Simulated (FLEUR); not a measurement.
# Cu$_{2}$O: 5 runs along one coordinate

System: Cu$_{2}$O (6 atoms in the cell).
Method: Kohn-Sham DFT of a periodic cell, PBEsol, all-electron, no spin polarisation (FLEUR MaX-R8.1 (later development tree)).

The 5 runs differ only in the geometry, by an even scaling of the cell at fixed fractional positions. The structure derives from an entry of the Crystallography Open Database.

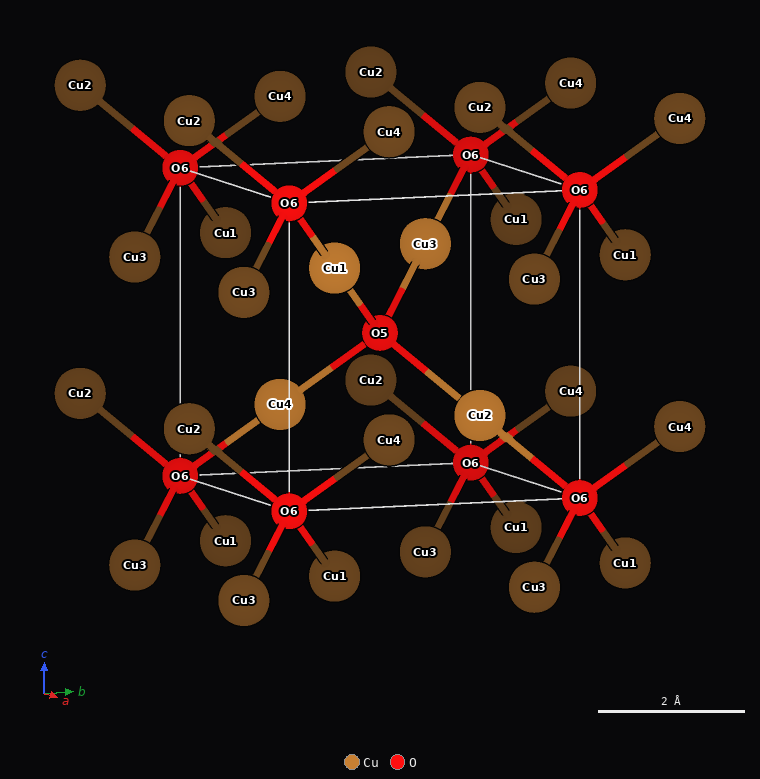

Figure 1. The structure of run 3 (ball-and-stick view of the cell of the calculation, seen slightly off an axis; neighbours outside the cell are drawn fainter; atoms are numbered from 1 in the order of the input).

## Input of run 3
```
<?xml version="1.0" encoding="UTF-8" standalone="no"?>
<fleurInput fleurInputVersion="0.39">
   <comment>
      Cu2O                                                                                                
   </comment>
   <calculationSetup>
      <cutoffs Kmax="5.54" Gmax="17.2" GmaxXC="17.2" numbands="0"/>
      <scfLoop itmax="60" minDistance="0.00001" maxIterBroyd="15" imix="Anderson" alpha="0.05" precondParam="0.0" spinf="2.0" sdNocoIR="T"/>
      <coreElectrons ctail="T" frcor="F" kcrel="0" coretail_lmax="0"/>
      <xcFunctional name="PBEs" relativisticCorrections="F"/>
      <magnetism jspins="1"/>
      <soc l_soc="F" theta="0.0" phi="0.0" spav="F"/>
      <expertModes spex="0" secvar="F"/>
      <geometryOptimization l_f="F" forcealpha="1.0" forcemix="BFGS" epsdisp="0.00001" epsforce="0.00001"/>
      <ldaU l_linMix="F" mixParam="0.05" spinf="1.0"/>
   </calculationSetup>
   <cell>
      <bzIntegration valenceElectrons="88.0" mode="hist" fermiSmearingEnergy="0.00183747">
         <kPointListSelection listName="default-1"/>
         <!-- k-points included here -->
         <xi:include xmlns:xi="http://www.w3.org/2001/XInclude" href="kpts.xml"> </xi:include>
      </bzIntegration>
      <!-- symmetry operations included here -->
      <xi:include xmlns:xi="http://www.w3.org/2001/XInclude" href="sym.xml"> </xi:include>
      <bulkLattice scale="1.0000000000">
         <bravaisMatrix>
            <row-1>    8.0502332907959993     0.0000000000000000     0.0000000000000000</row-1>
            <row-2>    0.0000000000000000     8.0502332907959993     0.0000000000000000</row-2>
            <row-3>    0.0000000000000000     0.0000000000000000     8.0502332907959993</row-3>
         </bravaisMatrix>
      </bulkLattice>
   </cell>
   <atomSpecies>
      <species name="Copper (Cu)" element="Cu" atomicNumber="29">
         <mtSphere radius="1.77" gridPoints="605" logIncrement="0.02"/>
         <atomicCutoffs lmax="8" lnonsphr="6"/>
         <electronConfig flipSpins="F">
            <coreConfig>(1s1/2) (2s1/2) (2p1/2) (2p3/2)</coreConfig>
            <valenceConfig>(3s1/2) (3p1/2) (3p3/2) (4s1/2) (3d3/2) (3d5/2)</valenceConfig>
            <stateOccupation state="(4s1/2)" spinUp="0.500000" spinDown="0.500000"/>
         </electronConfig>
         <energyParameters s="4" p="4" d="3" f="4"/>
         <lo type="SCLO" l="0" n="3" eDeriv="0"/>
         <lo type="SCLO" l="1" n="3" eDeriv="0"/>
         <lo type="SCLO" l="1" n="3" eDeriv="1"/>
         <lo type="SCLO" l="2" n="3" eDeriv="2"/>
         <lo type="SCLO" l="3" n="4" eDeriv="2"/>
      </species>
      <species name="Oxygen (O)" element="O" atomicNumber="8">
         <mtSphere radius="1.36" gridPoints="463" logIncrement="0.023"/>
         <atomicCutoffs lmax="8" lnonsphr="6"/>
         <electronConfig flipSpins="F">
            <coreConfig>(1s1/2)</coreConfig>
            <valenceConfig>(2s1/2) (2p1/2) (2p3/2)</valenceConfig>
            <stateOccupation state="(2p1/2)" spinUp="0.666667" spinDown="0.666667"/>
            <stateOccupation state="(2p3/2)" spinUp="1.333333" spinDown="1.333333"/>
         </electronConfig>
         <energyParameters s="2" p="2" d="3" f="4"/>
         <lo type="SCLO" l="0" n="2" eDeriv="2"/>
         <lo type="SCLO" l="1" n="2" eDeriv="2"/>
         <lo type="SCLO" l="2" n="3" eDeriv="2"/>
      </species>
   </atomSpecies>
   <atomGroups>
      <atomGroup species="Copper (Cu)">
         <relPos label="                   1">1.000/2.000 .0000000000 1.000/2.000</relPos>
         <relPos label="                   2">1.000/2.000 1.000/2.000 .0000000000</relPos>
         <relPos label="                   3">.0000000000 1.000/2.000 1.000/2.000</relPos>
         <relPos label="                   4">.0000000000 .0000000000 .0000000000</relPos>
         <force calculate="T" relaxXYZ="TTT"/>
      </atomGroup>
      <atomGroup species="Oxygen (O)">
         <relPos label="                   5">1.000/4.000 1.000/4.000 1.000/4.000</relPos>
         <relPos label="                   6">-1.000/4.000 -1.000/4.000 -1.000/4.000</relPos>
         <force calculate="T" relaxXYZ="TTT"/>
      </atomGroup>
   </atomGroups>
   <output dos="F" band="F" slice="F">
      <checks vchk="F" cdinf="F"/>
      <bandDOS minEnergy="-.5*Htr" maxEnergy="0.5*Htr" sigma="0.015" storeEVData="T"/>
      <vacuumDOS vacdos="F" integ="F" star="F" nstars="0" locx1="0.0" locy1="0.0" locx2="0.0" locy2="0.0" nstm="0" tworkf="0.0"/>
      <unfoldingBand unfoldBand="F" supercellX="1" supercellY="1" supercellZ="1"/>
      <plotting iplot="0" polar="F">
         <plot TwoD="T" vec1="  1.0  0.0  0.0" vec2="  0.0  1.0  0.0" vec3="  0.0  0.0  1.0" zero="  0.0  0.0  0.0" file="plot"/>
      </plotting>
      <chargeDensitySlicing numkpt="0" minEigenval="0.0" maxEigenval="0.0" nnne="0" pallst="F"/>
      <specialOutput eonly="F"/>
      <moessbauerParams electricFieldGradient="T" isomerShift="T" coreHyperfine="T" valenceHyperfine="T"/>
      <magneticCircularDichroism mcd="F" energyLo="-10.0" energyUp="0.0"/>
   </output>
  <!-- We include the file relax.xml here to enable relaxations (see documentation) -->
  <xi:include xmlns:xi="http://www.w3.org/2001/XInclude" href="relax.xml"> <xi:fallback/> </xi:include>
</fleurInput>
```

Command:
```bash
inpgen -f crystal.txt -profile fastHighL; fleur_MPI
```

Run 2 has the same physical settings and fractional positions; its lattice vectors (Å) are:
```
   4.202425    0.000000    0.000000
   0.000000    4.202425    0.000000
   0.000000    0.000000    4.202425
```

## Results, with one run withheld

```tsv
run	volume per atom (Å³)	free energy per atom, from the lowest run given (meV)	gap on the mesh (eV)
1	12.112	3.70	0.65
2	12.369	?	?
3	12.885	0.00	0.50
4	13.400	17.18	0.41
5	13.658	30.45	0.38
```

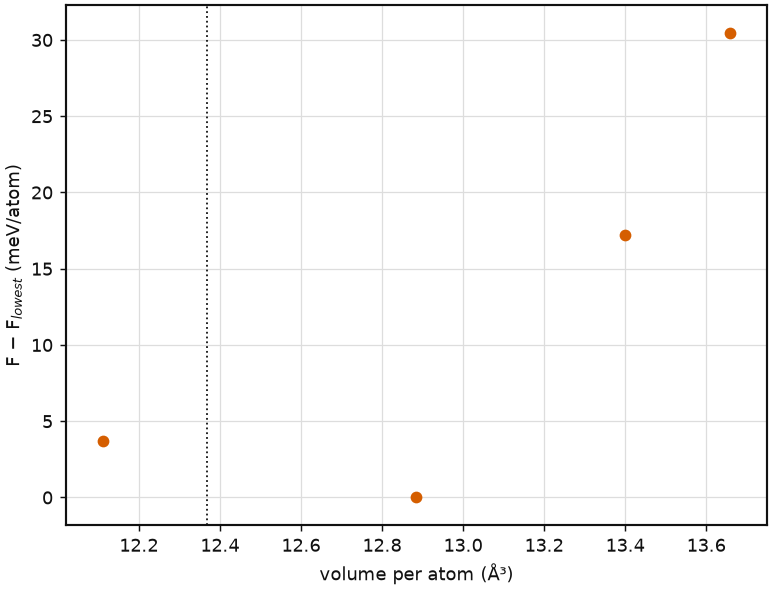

Figure 2. Free energy per atom of the runs given; the dotted line marks run 2.

Estimate the energy of run 2 from the others.

A quadratic polynomial in V^(−2/3) (the Birch–Murnaghan form), fitted to the 4 runs given, misses them by at most 0.05 meV per atom. With x = V^(−2/3) − 0.18096 Å⁻², it reads F = 2.4012 − 2737.7 x + 3.3389e+05 x² (meV per atom). At run 2 it gives −1.99 meV per atom, and the run itself gives −2.01. The fit has its minimum at 12.561 Å³ per atom, where V d²F/dV² gives 130 GPa: the bulk modulus at this level, since symmetry fixes the shape and the positions. The gap on the mesh goes, without turning, from 0.65 eV in run 1 to 0.38 eV in run 5; run 2 has 0.60 eV. These are gaps of this functional on this mesh, which can miss the band edges; they aren't the measured gap.

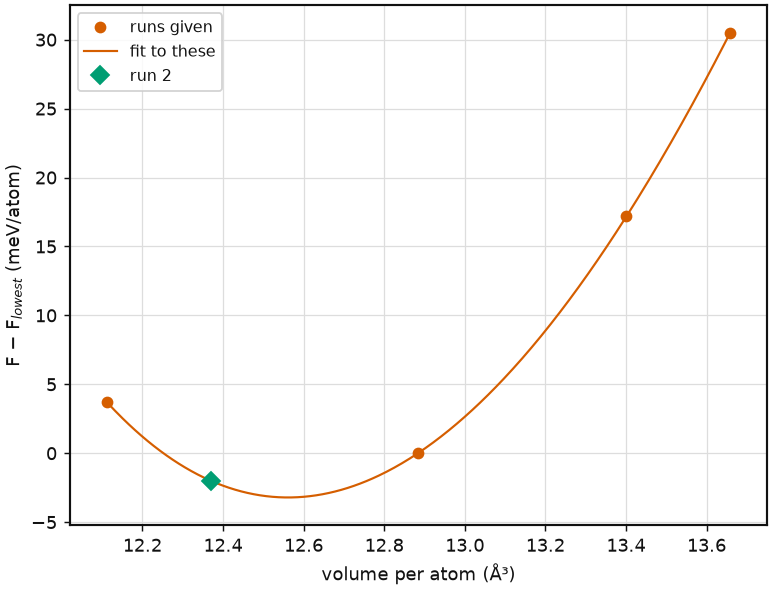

Figure 3. The fit and the withheld run.

## Output (run 2)
```
Welcome to FLEUR        (www.flapw.de)
      MaX-Release 8.1          (www.max-centre.eu)

 ========== k-point set info ==========
 Selected k-point list: default-1
 k-point list type: mesh
 6 x 6 x 6
 Number of k points: 20

 ------------Calculation Setup---------------------------
 Number of MPI-tasks      :            1
 Number of PE/node        :            1
 Number of OMP-threads    :            1
 Most efficient MPI parallelization for:
           1           2           4           5          10          20
 Additional eigenvalue parallelization possible
 Number of basis functions:         1682
 Approximate size of matrices (H+S) per k-point:         0.042 GB
 --------------------------------------------------------

 Iteration:     1   Distance:      39.14528553 me/bohr^3

 Iteration:     2   Distance:      28.65598842 me/bohr^3

 Iteration:     3   Distance:      12.53387128 me/bohr^3

 Iteration:     4   Distance:      10.23582498 me/bohr^3

 Iteration:     5   Distance:       9.16054983 me/bohr^3

 Iteration:     6   Distance:       2.04288992 me/bohr^3

 Iteration:     7   Distance:       1.62074176 me/bohr^3

 Iteration:     8   Distance:       0.81542751 me/bohr^3

 Iteration:     9   Distance:       0.10599618 me/bohr^3

 Iteration:    10   Distance:       0.04018116 me/bohr^3

 Iteration:    11   Distance:       0.02351048 me/bohr^3

 Iteration:    12   Distance:       0.00210823 me/bohr^3

 Iteration:    13   Distance:       0.00210366 me/bohr^3

 Iteration:    14   Distance:       0.00024035 me/bohr^3

 Iteration:    15   Distance:       0.00006663 me/bohr^3

 Iteration:    16   Distance:       0.00005644 me/bohr^3

 Iteration:    17   Distance:       0.00001896 me/bohr^3

 Iteration:    18   Distance:       0.00000340 me/bohr^3

 ********************************************************************
 Run finished successfully
 Stop message:
   all done
 ********************************************************************
```

Run times: 5 timed runs behind this (PBEsol equation of state; inputs of 6 atoms) took 7.6 to 10 min of wall time each (median 8.5 min), on one thread of Arm Neoverse V1. The hosts were shared, so the times are rough.
